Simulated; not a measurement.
**SnO2: a changed input and its effect**

System: SnO2 (6 atoms in the cell).
Method of run A: DFT, LDA, plane waves, PAW, no spin polarisation.

The structure derives from a Materials Project entry. Text and figures count atoms from 1; the logs count them from 0 in places.

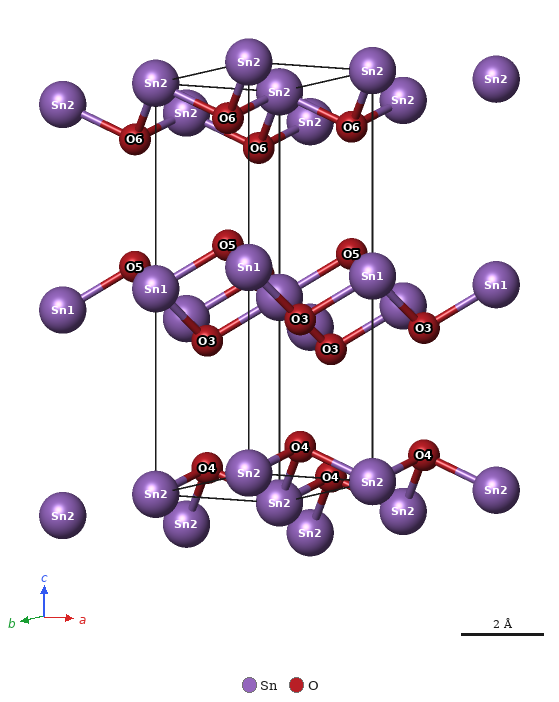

Fig. 1: The structure (ball-and-stick view of the cell of the calculation, repeated 2 × 2 × 1, seen at an oblique angle; atoms are numbered from 1 in the order of the input).

## Input file, run A
```yaml
crystal:
  lattice:
    - [3.1699696622, 0.0, 0.0]
    - [-1.5849848311, 2.7452742567, 0.0]
    - [0.0, 0.0, 10.4142335761]
  atoms:
    - { symbol: Sn, position: [0.0, 0.0, 0.5] }
    - { symbol: Sn, position: [0.0, 0.0, 0.0] }
    - { symbol: O, position: [0.6666666667, 0.3333333333, 0.4048060823] }
    - { symbol: O, position: [0.6666666667, 0.3333333333, 0.0951939177] }
    - { symbol: O, position: [0.3333333333, 0.6666666667, 0.5951939177] }
    - { symbol: O, position: [0.3333333333, 0.6666666667, 0.9048060823] }
basis:
  ecutwfc: 420
kpoints:
  mp_grid: { grid: [18, 18, 3] }
hamiltonian:
  xc: lda
scf:
  occupations: { method: gaussian, width: 0.05 }
  n_extra_bands: 2
output:
  forces: true
  eigenvalues: true
  stress: true
```

Command:
```bash
dft run input.yaml --threads 1 --pin off --max-ram 2560MiB --backend cpu --events-out ev --progress --plain --runs-dir out
```

Hardware: 1 thread of Arm Neoverse V2, 24 GiB of memory available, shared host.

## Output, shortened to warnings, some set-up lines, iterations and results (run A)
```
Basis set: ecut = 420 eV, 1763 PW (Γ)
Symmetry: 24 space group operations
k-points: 74 of 972
Initial density: superposition of atomic densities (neutral atoms: chi_scale 0, normalization atom), corrected by the library's trained network
[...]
SCF iter   1: F=—  HF=-13979.015194 eV  |F-HF|=—  |Δ(HF+E_count)|=         —  Δρ=1.62e-2  dr2=2.08e-1  ethr=1.77e-3  ⟨swp⟩=5.9  Hψ=8871  notcnv=0
SCF iter   2: F=—  HF=-13978.959018 eV  |F-HF|=—  |Δ(HF+E_count)|=   5.62e-2  Δρ=4.56e-3  dr2=7.76e-3  ethr=3.99e-4  ⟨swp⟩=2.1  Hψ=3598  notcnv=0
SCF iter   3: F=—  HF=-13978.956741 eV  |F-HF|=—  |Δ(HF+E_count)|=   2.28e-3  Δρ=1.95e-3  dr2=2.12e-3  ethr=1.49e-5  ⟨swp⟩=2.0  Hψ=4098  notcnv=0
SCF iter   4: F=—  HF=-13978.956143 eV  |F-HF|=—  |Δ(HF+E_count)|=   5.98e-4  Δρ=3.67e-4  dr2=1.67e-4  ethr=4.08e-6  ⟨swp⟩=2.0  Hψ=3810  notcnv=0
SCF iter   5: F=—  HF=-13978.956150 eV  |F-HF|=—  |Δ(HF+E_count)|=   6.47e-6  Δρ=9.98e-5  dr2=1.45e-5  ethr=3.20e-7  ⟨swp⟩=2.1  Hψ=2769  notcnv=0
SCF iter   6: F=—  HF=-13978.956156 eV  |F-HF|=—  |Δ(HF+E_count)|=   6.21e-6  Δρ=1.86e-5  dr2=4.83e-7  ethr=2.80e-8  ⟨swp⟩=2.0  Hψ=2888  notcnv=0
SCF iter   7: F=-13978.956156 eV  HF=-13978.956156 eV  |F-HF|=5.31e-9  |Δ(HF+E_count)|=   3.04e-7  Δρ=3.51e-6  dr2=8.95e-9  ethr=1.92e-10  ⟨swp⟩=7.0  Hψ=10253  notcnv=0
SCF 1 converged in 7 iterations: F = -13978.956156 eV  dr2 = 8.95e-9
SCF converged after 7 iterations
Free energy (F): -13978.956156 eV
Harris-Foulkes:  -13978.956156 eV  (|F-HF|=5.31e-9)
Internal energy: -13978.956156 eV  (E = F + TS)
E sigma→0 (E₀):  -13978.956156 eV
Fermi energy:    6.248081 eV
--- Per-component energies (eV) ---
  E_band       = -317.509323
  E_kinetic    = 1078.638496
  E_local      = -4720.561788  (includes V_loc(G=0)·N_el)
  E_nonlocal   = 149.810600
  E_hartree    = 2314.439543
  E_xc         = -1042.359406
  E_vxc        = -564.641837  (∫ρ·V_xc dr)
  E_paw        = -8599.014473  (= ΣΔE_a)
  E_vpaw       = -889.643447  (= ΣTr[D̂ρ^β])
  E_aug_tail   = 0.009870  (compensation charges beyond the density's cutoff)
  E_ewald      = -3161.156480
  E_core_change = 1.237482  (= ΣΔE_core)
  E_smearing   = -0.000000  (= −TS)
  E_closure    = -0.000000  (closes the sum)
  Σ components = -13978.956156   (vs F -13978.956156, Δ=0.00e0)
--- Forces (eV/Å), atoms counted from 1 ---
  atom   1  Sn    -0.00000000    -0.00000000     0.00000000
  atom   2  Sn    -0.00000000     0.00000000     0.00000000
  atom   3  O      0.00000000    -0.00000000    -0.00035825
  atom   4  O      0.00000000    -0.00000000     0.00035825
  atom   5  O     -0.00000000     0.00000000     0.00035825
  atom   6  O     -0.00000000     0.00000000    -0.00035825
  max |Σ_I F_I| component: 1.85e-17 eV/Å
--- Stress (GPa, compression-positive) ---
        0.002981       0.000000       0.000000
        0.000000       0.002981       0.000000
        0.000000       0.000000      -0.040475
  P = ⅓ Tr σ = -0.0115 GPa (-0.115 kbar)
```

For run B the input was changed thus:
```diff
-  mp_grid: { grid: [18, 18, 3] }
+  mp_grid: { grid: [12, 12, 2] }
-  n_extra_bands: 2
+  write_density: true
+  write_potential: true
+  elf: true
+  volumetric_format: npy
```

How does run B compare with run A?

The free energy of run B is 0.01 meV per atom higher, which comes mainly from the change of mesh; a solver setting shouldn't move a converged energy. The number of SCF iterations is the same. The irreducible k-points go from 74 to 38.

## Output, shortened to warnings, some set-up lines, iterations and results (run B)
```
Basis set: ecut = 420 eV, 1763 PW (Γ)
Symmetry: 24 space group operations
k-points: 38 of 288
Initial density: superposition of atomic densities (neutral atoms: chi_scale 0, normalization atom), corrected by the library's trained network
[...]
SCF iter   1: F=—  HF=-13979.015841 eV  |F-HF|=—  |Δ(HF+E_count)|=         —  Δρ=1.61e-2  dr2=2.04e-1  ethr=1.77e-3  ⟨swp⟩=6.7  Hψ=5530  notcnv=0
SCF iter   2: F=—  HF=-13978.959038 eV  |F-HF|=—  |Δ(HF+E_count)|=   5.68e-2  Δρ=4.60e-3  dr2=7.61e-3  ethr=3.93e-4  ⟨swp⟩=2.0  Hψ=2027  notcnv=0  defer=71
SCF iter   3: F=—  HF=-13978.956688 eV  |F-HF|=—  |Δ(HF+E_count)|=   2.35e-3  Δρ=1.90e-3  dr2=1.99e-3  ethr=1.46e-5  ⟨swp⟩=2.0  Hψ=2209  notcnv=0  defer=71
SCF iter   4: F=—  HF=-13978.956115 eV  |F-HF|=—  |Δ(HF+E_count)|=   5.73e-4  Δρ=3.64e-4  dr2=1.38e-4  ethr=3.83e-6  ⟨swp⟩=2.0  Hψ=2029  notcnv=0  defer=71
SCF iter   5: F=—  HF=-13978.956121 eV  |F-HF|=—  |Δ(HF+E_count)|=   5.55e-6  Δρ=8.91e-5  dr2=1.03e-5  ethr=2.66e-7  ⟨swp⟩=2.4  Hψ=1554  notcnv=0  defer=71
SCF iter   6: F=—  HF=-13978.956126 eV  |F-HF|=—  |Δ(HF+E_count)|=   4.81e-6  Δρ=1.59e-5  dr2=2.39e-7  ethr=1.98e-8  ⟨swp⟩=2.0  Hψ=1553  notcnv=0  defer=71
SCF iter   7: F=-13978.956126 eV  HF=-13978.956126 eV  |F-HF|=6.14e-9  |Δ(HF+E_count)|=   2.05e-7  Δρ=3.09e-6  dr2=7.44e-9  ethr=1.92e-10  ⟨swp⟩=15.1  Hψ=9592  notcnv=0
SCF 1 converged in 7 iterations: F = -13978.956126 eV  dr2 = 7.44e-9
SCF converged after 7 iterations
Free energy (F): -13978.956126 eV
Harris-Foulkes:  -13978.956126 eV  (|F-HF|=6.14e-9)
Internal energy: -13978.956126 eV  (E = F + TS)
E sigma→0 (E₀):  -13978.956126 eV
Fermi energy:    6.247552 eV
--- Per-component energies (eV) ---
  E_band       = -317.506976
  E_kinetic    = 1078.638531
  E_local      = -4720.561419  (includes V_loc(G=0)·N_el)
  E_nonlocal   = 149.810407
  E_hartree    = 2314.439335
  E_xc         = -1042.359334
  E_vxc        = -564.641763  (∫ρ·V_xc dr)
  E_paw        = -8599.014518  (= ΣΔE_a)
  E_vpaw       = -889.643654  (= ΣTr[D̂ρ^β])
  E_aug_tail   = 0.009870  (compensation charges beyond the density's cutoff)
  E_ewald      = -3161.156480
  E_core_change = 1.237482  (= ΣΔE_core)
  E_smearing   = -0.000000  (= −TS)
  E_closure    = -0.000000  (closes the sum)
  Σ components = -13978.956126   (vs F -13978.956126, Δ=0.00e0)
--- Forces (eV/Å), atoms counted from 1 ---
  atom   1  Sn     0.00000000     0.00000000     0.00000000
  atom   2  Sn     0.00000000    -0.00000000     0.00000000
  atom   3  O      0.00000000    -0.00000000    -0.00030539
  atom   4  O     -0.00000000    -0.00000000     0.00030539
  atom   5  O     -0.00000000     0.00000000     0.00030539
  atom   6  O     -0.00000000     0.00000000    -0.00030539
  max |Σ_I F_I| component: 2.78e-17 eV/Å
--- Stress (GPa, compression-positive) ---
        0.000884       0.000000       0.000000
        0.000000       0.000884       0.000000
        0.000000       0.000000      -0.038155
  P = ⅓ Tr σ = -0.0121 GPa (-0.121 kbar)
```

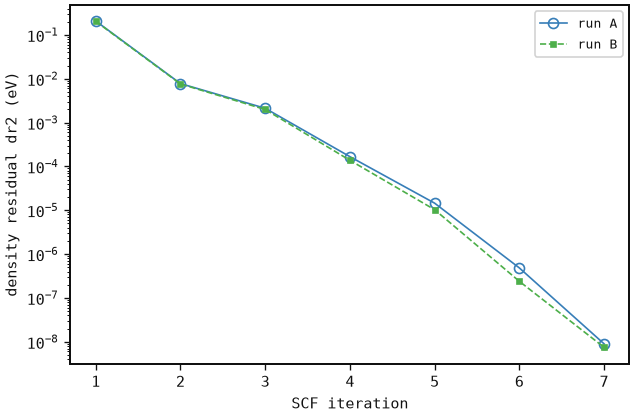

Fig. 2: Convergence of the two runs: density residual dr2 against the SCF iteration. Run A takes 7 iterations in all, and run B takes 7.

## The two runs side by side

| quantity | run A | run B |
| --- | --- | --- |
| outcome | converged | converged |
| free energy per atom (eV) | −2329.8260 | −2329.8260 |
| gap on the mesh (eV) | 2.26 | 2.26 |
| pressure (GPa) | −0.01 | −0.01 |
| largest force (eV/Å) | 0.000 | 0.000 |
| SCF iterations | 7 | 7 |
| irreducible k-points | 74 | 38 |
| plane waves at Γ | 1763 | 1763 |
| wall time (shared host) | 9.3 s | 7 s |
